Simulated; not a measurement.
# Ni: what the fields show

```yaml
crystal:
  lattice:
    - [1.78563, 0.00000, -1.78563]
    - [-1.78563, 1.78563, 0.00000]
    - [3.46518, 3.46518, 3.46518]
  atoms:
    - { symbol: Ni, position: [0.00000, 0.00000, 0.00000] }
    - { symbol: Ni, position: [0.66667, 0.33333, 0.33333] }
    - { symbol: Ni, position: [0.33333, 0.66667, 0.66667] }
```

Space group R-3m; changed on purpose from its base cell (equal xy, yz and zx shear strains of -2 %, PAW files); computed pressure about −3 GPa in this cell; spin-polarised.

All numbers below come from DFT, PBE, PAW with the program's default frozen-core files, scalar-relativistic.

Core electrons are frozen (PAW), and the valence fields are smoothed inside the atomic spheres.

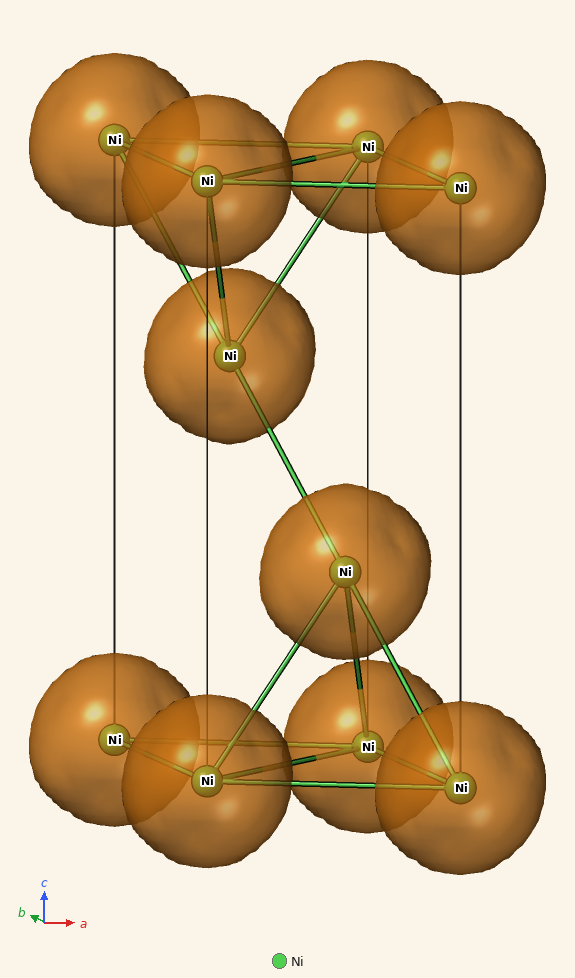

Figure 1. Isosurface of the spin density at +0.03 e/Å³ (orange), seen slightly off an axis. Sticks mark near contacts.

Describe the spin distribution.

The largest spin moments sit on Ni: +0.7 μB (×3) in one cell of 3 atoms: parallel main moments, as they must be, since the calculation's own cell holds one magnetic site. The cell of the calculation (1 atoms) carries 0.6 μB of net spin moment.

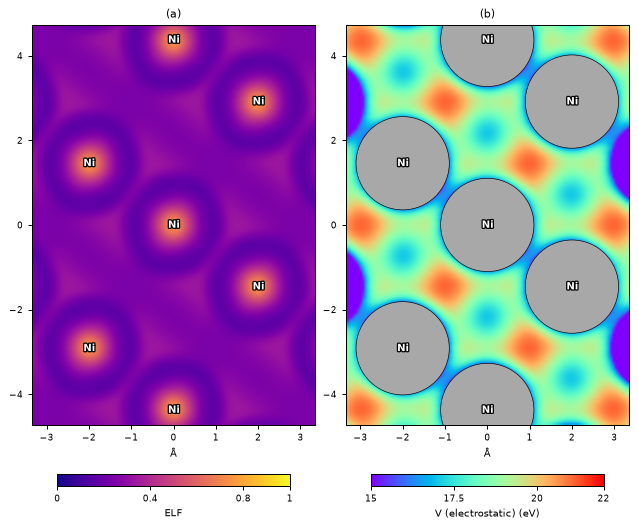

Figure 2. (a) ELF; (b) electrostatic potential energy of an electron on the (110) plane of the conventional cell. Grey discs cover the atomic cores in the potential map.

What do the fields say about this system?

The section cuts through Ni sites.
Ni–Ni (2.48 Å): the ELF is about 0.25 at the midpoint (no shared electron pair shows on this line).
The features right at Ni lie inside the PAW spheres, where the map follows smoothed inner orbitals and isn't to be read closely.
Outside the cores the potential energy rises away from the atoms and is highest about 1.8 Å from the nearest atoms; its zero is arbitrary.

Does the calculation give a band gap?

It is gapless in this calculation (a metal or semimetal).

Timing: the run behind this took 17 s on one thread of Intel Xeon 6975P-C (Granite Rapids), with a peak memory of 0.58 GiB. Command: `dft run input.yaml --threads 1 --pin off --max-ram 3072MiB --backend cpu --events-out ev --progress --plain --runs-dir out`. The host was shared, and the program was a development build.
